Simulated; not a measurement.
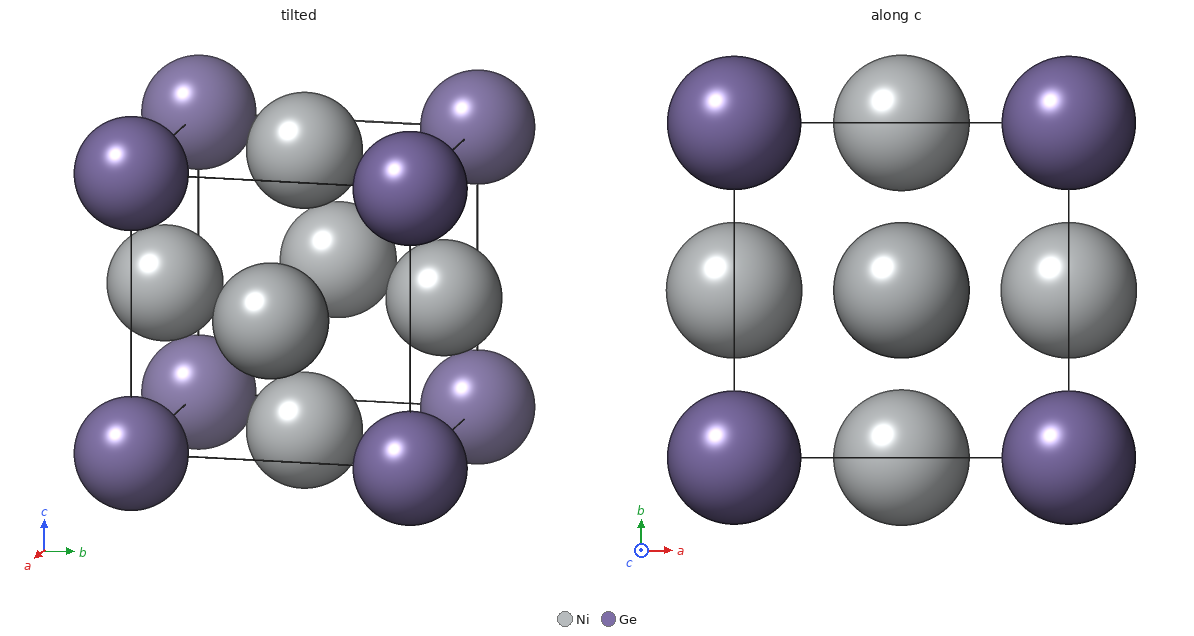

View slightly off an axis and along the c axis, drawn as a spheres-only model. The frame is the conventional unit cell; atoms at its boundary are shown with their periodic copies. Cell: a = 3.53 Å, b = 3.53 Å, c = 3.53 Å, α = 90.00°, β = 90.00°, γ = 90.00°.

The cell started as a structure listed in the Materials Project. Earlier steps of the study may have refined or changed the cell and positions. An electronic-structure calculation with the program was run on it.

> State composition, symmetry and coordination.

Its composition is Ni$_{3}$Ge. The symmetry is that of Pm-3m (No. 221), on a primitive cubic lattice. The structure is of the kind named Cu₃Au (L1₂) type. Content of the cell: 3 Ni, 1 Ge (Z = 1). Each Ni atom is coordinated by eight Ni and four Ge in a cuboctahedral arrangement (about 2.5 Å to Ni, 2.5 Å to Ge). Each Ge has twelve Ni in a cuboctahedral arrangement at about 2.5 Å.

Run with an electronic-structure code, DFT r2SCAN, scalar-relativistic, plane waves, PAW and these settings: plane waves up to 500 eV, a 12×12×12 grid in reciprocal space, Gaussian smearing of 0.1 eV, no spin polarisation (a spin-restricted run, not always the ground state).

> Is the electronic structure metallic or gapped?

No gap: in this calculation bands cross the Fermi level.

> List the Bader charges.

Ni -0.08 e; Ge +0.23 e.

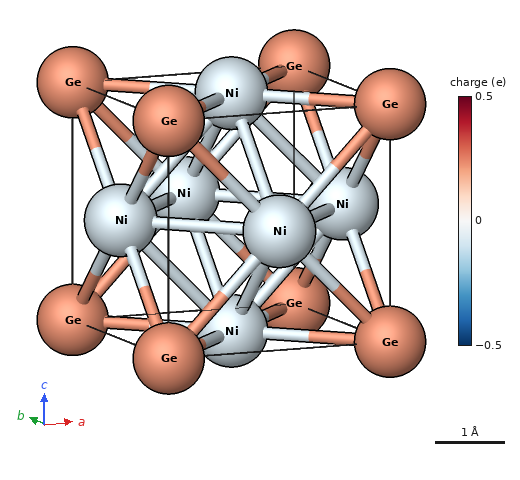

The atoms coloured by those charges. The run's cell of 4 atoms is drawn.

> Is the structure relaxed at this level of theory?

Yes. All forces vanish to within 0.01 eV/Å. The pressure is 0.0 GPa, close to zero.

Cost: a run of the r2SCAN single point behind this (4 atoms in its input) took 2.4 min on one thread of AMD EPYC (Zen 3), with a peak memory of 0.63 GiB. Command: `dft run input.yaml --threads 1 --pin off --max-ram 2560MiB --backend cpu --events-out ev --progress --plain --runs-dir out`. The host was shared with other jobs. The program was a development build.
